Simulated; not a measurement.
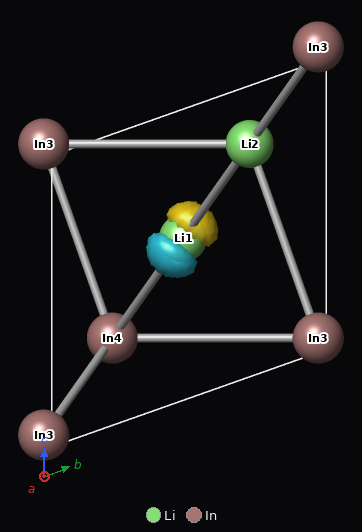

LiIn: one atom of the 4-atom cell (and its periodic copies) was moved a little. Density after less density before, yellow at +0.3 and cyan at −0.3 e/Å³, seen along the a axis; cell a = 4.80 Å, b = 4.80 Å, c = 4.80 Å, α = 60.00°, β = 60.00°, γ = 60.00°. The lobes lie largely inside the PAW sphere, where the density is a smoothed one.

Space group Fd-3m.

Method: DFT PBE, scalar-relativistic, plane waves, PAW.

Q: Which atom moved, and which way?

A: Li1 moved towards the yellow lobe, up and to the right in the picture. In the run the shift was 0.05 Å along [−1 1 1] in the axes of the cell drawn.

Q: How much does the computed force on the atom change?

A: The force on it changes by 0.07 eV/Å along the move, against it: a stiffness of about 1.4 eV/Å² for this sublattice shift.

Run times: 97 s (moved atom) and 54 s (base cell), on 1 thread of Arm Neoverse N1, with other jobs on the host.
